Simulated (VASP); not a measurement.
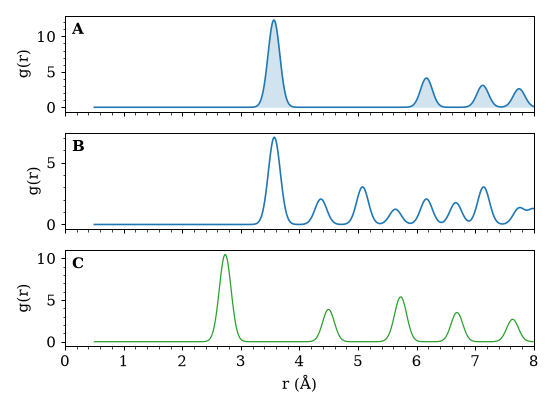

Partial pair correlation functions g(r) computed from the static structure of Te2Mo, each distance broadened by a Gaussian of σ = 0.10 Å. Structure used: the end point of a relaxation with VASP 6.6.1, VASP Kohn-Sham DFT of a periodic cell, PW91, VASP PAW PBE potentials, recommended.

```cif
data_structure
_symmetry_space_group_name_H-M 'P6_3/mmc'
_symmetry_Int_Tables_number 194
_cell_length_a 3.5651
_cell_length_b 3.5651
_cell_length_c 14.9351
_cell_angle_alpha 90.000
_cell_angle_beta 90.000
_cell_angle_gamma 120.000
_cell_volume 164.39
loop_
_atom_site_label
_atom_site_type_symbol
_atom_site_symmetry_multiplicity
_atom_site_Wyckoff_symbol
_atom_site_fract_x
_atom_site_fract_y
_atom_site_fract_z
_atom_site_occupancy
Te1 Te 4 f 0.66667 0.33333 0.37112 1
Mo1 Mo 2 c 0.66667 0.33333 0.75000 1
```

Q: Which pair of elements belongs to which panel?

A: panel A is Mo–Mo (first distance 3.57 Å); panel B is Te–Te (first distance 3.57 Å); panel C is Te–Mo (first distance 2.74 Å).

Q: Give the first two coordination shells of each pair (distances closer than 0.12 Å counted as one shell; neighbours averaged over all atoms of the first element).

A:
```json
{"pair": "Mo–Mo", "first shell (Å)": "3.57", "neighbours in it": "6 Mo per Mo", "second shell (Å)": "6.17", "neighbours in the second": "6"}
{"pair": "Te–Te", "first shell (Å)": "3.57–3.62", "neighbours in it": "7 Te per Te", "second shell (Å)": "4.37", "neighbours in the second": "3"}
{"pair": "Te–Mo", "first shell (Å)": "2.74", "neighbours in it": "3 Mo per Te", "second shell (Å)": "4.50", "neighbours in the second": "3"}
```

Cost: the PW91 cell relaxation behind this (6 atoms in its input) needed 42 min of wall time on one MPI rank of AMD EPYC 7R43 (Zen 3). Launch command: `mpirun -np 1 vasp_std > vasp.out`. The host was shared with other jobs, which can slow a run.
